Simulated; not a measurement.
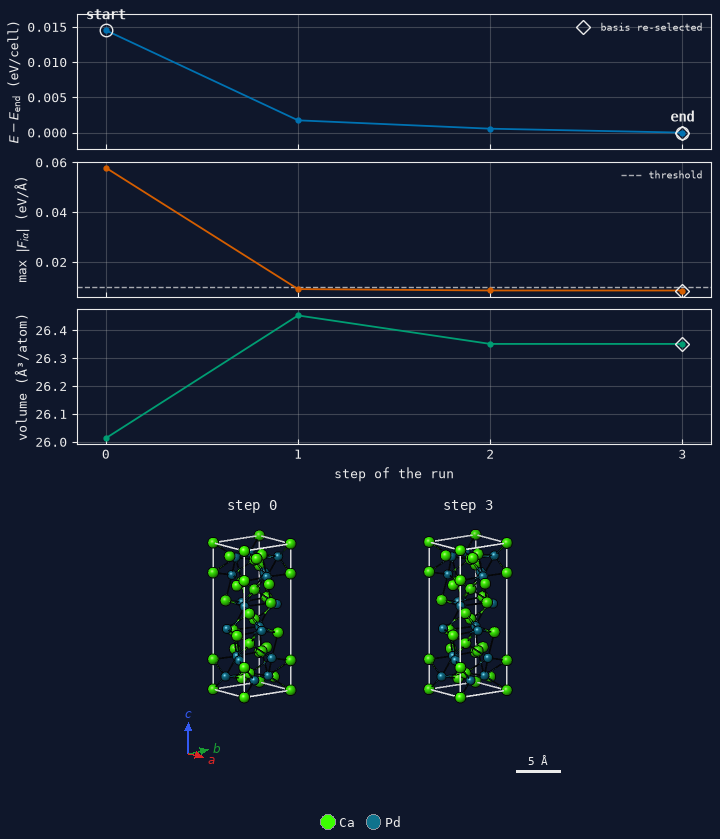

First and last geometry of a relaxation of a crystal of Ca₃Pd₂ (built on the database_148 type), with the history of the run. Style: ball-and-stick. Shown: the conventional cell (3 times the calculation's cell), slightly off an axis. Lengths and directions refer to the drawn axes.

Case: structure listed in a database for this formula (R-3, No. 148).

These are results of DFT PBE, scalar-relativistic, plane waves, PAW, not measurements.

The input:
```yaml
crystal:
  lattice:
    - [4.4701341444, 2.5808331516, 5.63715802]
    - [-4.4701341444, 2.5808331516, 5.63715802]
    - [0.0, -5.1616663032, 5.63715802]
  atoms:
    - { symbol: Ca, position: [0.0, 0.0, 0.0] }
    - { symbol: Ca, position: [0.20389272, 0.20389272, 0.20389272] }
    - { symbol: Ca, position: [0.79610728, 0.79610728, 0.79610728] }
    - { symbol: Ca, position: [0.66831141, 0.39485056, 0.15655994] }
    - { symbol: Ca, position: [0.15655994, 0.66831141, 0.39485056] }
    - { symbol: Ca, position: [0.39485056, 0.15655994, 0.66831141] }
    - { symbol: Ca, position: [0.33168859, 0.60514944, 0.84344006] }
    - { symbol: Ca, position: [0.84344006, 0.33168859, 0.60514944] }
    - { symbol: Ca, position: [0.60514944, 0.84344006, 0.33168859] }
    - { symbol: Pd, position: [0.84622087, 0.04336626, 0.41307232] }
    - { symbol: Pd, position: [0.41307232, 0.84622087, 0.04336626] }
    - { symbol: Pd, position: [0.04336626, 0.41307232, 0.84622087] }
    - { symbol: Pd, position: [0.15377913, 0.95663374, 0.58692768] }
    - { symbol: Pd, position: [0.58692768, 0.15377913, 0.95663374] }
    - { symbol: Pd, position: [0.95663374, 0.58692768, 0.15377913] }
basis:
  ecutwfc: 420
kpoints:
  mp_grid: { grid: [6, 6, 6] }
hamiltonian:
  xc: pbe
scf:
  occupations: { method: gaussian, width: 0.1 }
output:
  forces: true
  stress: true
  eigenvalues: true
relax:
  adjacent_minimum: "off"
  f_tol: 0.01
  max_steps: 80
  cell: { stress_tol: 0.05 }
```

Command:
```bash
dft run input.yaml --threads 4 --pin off --max-ram 10240MiB --backend cpu --events-out ev --progress --plain --runs-dir out
```

Q: Did the run converge, and what did it change?

A: It converged. The largest moves relative to the cell, 0.012 Å, are those of Pd10, Pd11, Pd12, Pd13, Pd14 and Pd15. Pd13 goes along [3 0 2]. Largest moves by element: Pd 0.012 Å, Ca 0.012 Å. The volume changes by +1.3 %, with a = b 8.940 → 8.974 Å (+0.4 %), c 16.911 → 17.002 Å (+0.5 %). Some distances before and after: Pd10–Pd13 2.857 → 2.895 Å, Ca4–Pd12 3.100 → 3.124 Å, Ca4–Pd15 3.001 → 3.020 Å, Ca2–Pd13 2.923 → 2.940 Å. The space group stays R-3 (No. 148). The energy falls by 14.5 meV per cell of the calculation in 2 accepted moves (3 points after the start). Largest force component: 0.058 eV/Å at the start, 0.0086 eV/Å at the end. Pressure: 0.66 GPa at the start and −0.02 GPa at the end. The SCF was repeated once at an unchanged geometry on a basis and grid sized afresh for the cell, which shifted the energy by 0.6 meV per cell of the calculation at most. Cost: 2.8 min on 4 threads of Intel(R) Xeon(R) Platinum 8259CL CPU @ 2.50GHz (Skylake/Cascade Lake), with other jobs on the host, peak memory 2 GiB.
